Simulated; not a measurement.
LaBiS2O

Input

```
crystal:
  lattice:
    - [4.0310613538, 0.0, 0.0]
    - [0.0, 4.0310613538, 0.0]
    - [0.0, 0.0, 13.974344024]
  atoms:
    - { symbol: La, position: [0.5, 0.0, 0.5895350753] }
    - { symbol: La, position: [0.0, 0.5, 0.4104649247] }
    - { symbol: Bi, position: [0.0, 0.5, 0.8696887699] }
    - { symbol: Bi, position: [0.5, 0.0, 0.1303112301] }
    - { symbol: S, position: [0.5, 0.0, 0.8902477497] }
    - { symbol: S, position: [0.0, 0.5, 0.1097522503] }
    - { symbol: S, position: [0.0, 0.5, 0.6916179643] }
    - { symbol: S, position: [0.5, 0.0, 0.3083820357] }
    - { symbol: O, position: [0.0, 0.0, 0.5] }
    - { symbol: O, position: [0.5, 0.5, 0.5] }
kpoints:
  mp_grid: { grid: [6, 6, 2] }
  band_path:
    path:
      - [[0.0, 0.0, 0.0], [1.478841417833e-52, 0.5, 0.0], [0.5, 0.5, 0.0], [0.0, 0.0, 0.0], [0.0, 0.0, 0.5], [1.478841417833e-52, 0.5, 0.5], [0.5, 0.5, 0.5], [0.0, 0.0, 0.5]]
      - [[1.478841417833e-52, 0.5, 0.0], [1.478841417833e-52, 0.5, 0.5]]
      - [[0.5, 0.5, 0.0], [0.5, 0.5, 0.5]]
    npoints: 10
hamiltonian:
  xc: pbe
scf:
  occupations: { method: fermi_dirac, width: 0.02 }
  n_extra_bands: 6
output:
  forces: true
  stress: true
  eigenvalues: true
  write_density: true
  write_potential: true
  elf: true
  volumetric_format: npy
```

Command:

```sh
dft run input.yaml --threads 4 --pin off --max-ram 7372MiB --backend cpu --events-out ev --progress --plain --runs-dir out
```

Below, planes, directions and counts refer to the conventional cell (a = 4.03 Å, b = 4.03 Å, c = 13.97 Å, α = 90.00°, β = 90.00°, γ = 90.00°).

Space group P4/nmm; a cell that goes back to a database of computed crystals (as listed there, or changed since), not necessarily the ambient phase; started from the database structure prototype, which need not be the ambient phase; computed pressure about 2 GPa in this cell.

Method: DFT, PBE, plane waves, PAW.

The density is the valence pseudo-density of a PAW calculation; it isn't the true density close to the nuclei.

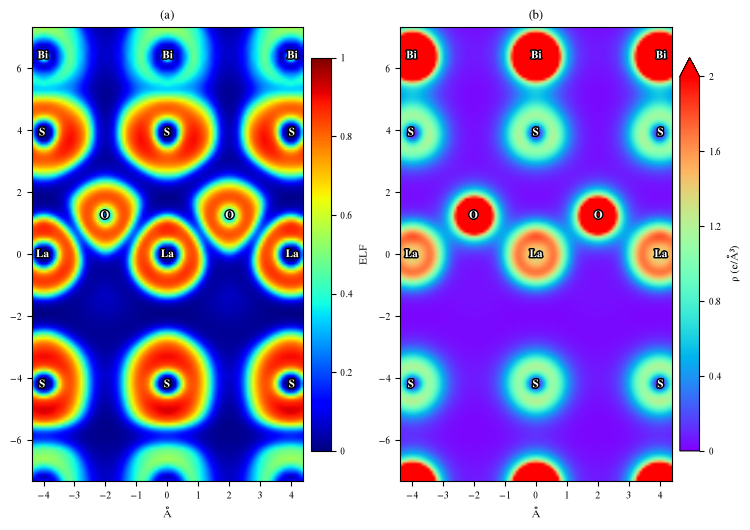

Figure 1. (a) ELF; (b) valence pseudo-density on the (010) plane of the conventional cell.

### Describe what can be read from this map.

The plane passes through La, Bi, S and O nuclei.
La–O (2.37 Å): ρ is about 0.5 e/Å³ halfway; the ELF is about 0.30 at the midpoint: a closed-shell, largely ionic contact.
Bi–S (2.49 Å): the density is about 0.57 e/Å³ at the midpoint; the ELF peaks at about 0.80 in the valence shell of S, 0.8 Å from its nucleus, and is about 0.50 at the midpoint.
Between the atoms the lowest density in this plane is 0.02 e/Å³.
The features right at La and Bi lie inside the PAW spheres, where the map follows smoothed inner orbitals and isn't to be read closely.

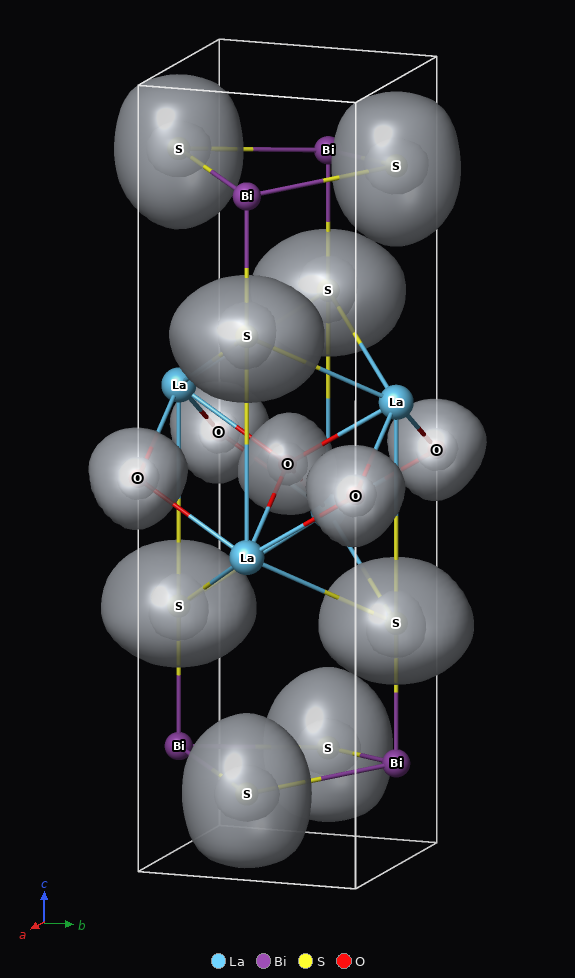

Figure 2. Isosurface of the ELF at 0.7 (grey), seen slightly off an axis. Core shells and regions of very low density are left out. Sticks mark near contacts.

### Identify the bonds, lone pairs and shells in this picture.

The surface consists of two regions wrapped around O (the valence shell of each) and four regions wrapped around S (the valence shell of each), counted in one cell of 10 atoms. Any copies at cell faces, edges or corners count once.

### Does the calculation give a band gap?

It is gapped, with a Kohn–Sham gap of 0.89 eV at the computed k-points (the band edges may lie off the mesh, which would make the gap smaller).

Timing: the PBE band structure behind this (10 atoms in its input) needed 11 s of wall time on 4 threads of Arm Neoverse V2, with a peak memory of 0.98 GiB. The host was shared, so the time is rough. The program was a development build.
